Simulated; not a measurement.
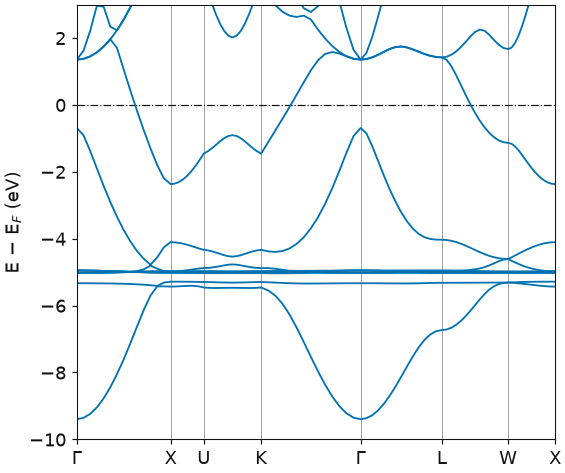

Band structure. Energies are counted from the Fermi level. The path runs straight from each named point to the next.

Which system does the plot belong to?
A. Ta, space group Fm-3m (No. 225), 1 atom in the cell; r2SCAN
B. LuH2, space group Fm-3m (No. 225), 3 atoms in the cell; PBE
C. WS2, space group R3m (No. 160), 3 atoms in the cell, volume scaled by 0.96; PBEsol

B. A metal: 1 band crosses the Fermi level along this path. Bands cross the Fermi level on Γ–X, K–Γ and L–W, and not on X–U, U–K, Γ–L and W–X. At W the nearest levels lie 1.14 eV below and 1.67 eV above the Fermi level. A face-centred cubic lattice: the path Γ–X–U–K–Γ–L–W–X runs through the special points of its Brillouin zone.

DFT, PBE, PAW with the program's default frozen-core files, scalar-relativistic, no spin polarisation, 8×8×8 k mesh, 420 eV cutoff.

Spin-orbit coupling is left out, which matters for Lu.

Time and hardware: 3 timed runs behind this took 11 s to 3 min of wall time each, on one thread of various AMD EPYC, Arm Neoverse and Intel Xeon processors. The hosts were shared, and the program was a development build.
